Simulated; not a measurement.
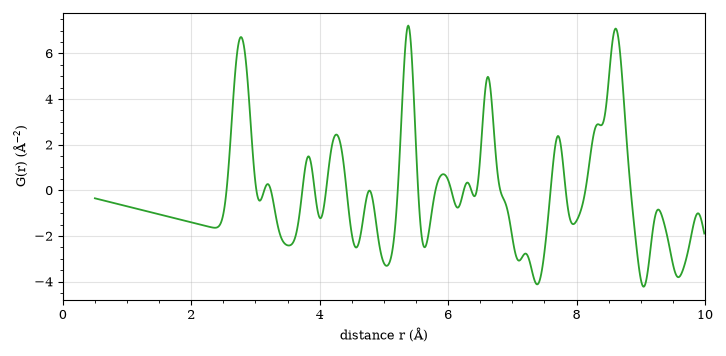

Computed X-ray G(r), with each pair weighted by the product of the atomic numbers (X-ray weights at Q = 0) and a uniform peak width σ = 0.10 Å. No termination ripples are included.

Candidate polymorphs:

A. 
```
CELL_PARAMETERS angstrom
2.70836 0.00000 0.00000
0.00000 8.26151 0.00000
0.00000 0.00000 3.20176
ATOMIC_POSITIONS crystal
Ga 0.50000 0.63228 0.25000
Ga 0.00000 0.86772 0.75000
Ga 0.00000 0.13228 0.25000
Ga 0.50000 0.36772 0.75000
```

B. 
Space group Pm-3n (No. 223). a = 5.451 Å, b = 5.451 Å, c = 5.451 Å, α = 90.00°, β = 90.00°, γ = 90.00°
```csv
atom,site,symmetry,x,y,z
Ga,2a,m-3.,0.0000,0.0000,0.0000
Ga,6c,-4m.2,0.2500,0.0000,0.5000
```

Origins: A, coordinates from a relaxation with DFT, PBEsol, plane waves (420 eV) with PAW, scalar-relativistic; B, the end point of a relaxation with DFT, RPBE, plane waves (420 eV) with PAW, scalar-relativistic; the starting structure was generated, so it need not be a known form of this composition.

**Which candidate gives this PDF?**

Candidate A, Ga, Cmcm (first clear peaks at 2.78 Å (Ga–Ga) and 3.19 Å (Ga–Ga)). B would give first clear peaks at 2.74 Å (Ga–Ga) and 3.05 Å (Ga–Ga).

Wall times: RPBE relaxation (8 atoms), 11 s on 4 threads of Arm Neoverse N1; PBEsol relaxation (2 atoms), 66 s on 2 threads of Arm Neoverse V1. The times give a sense of scale, and aren't a controlled comparison. The hosts were shared, and the program was a development build.
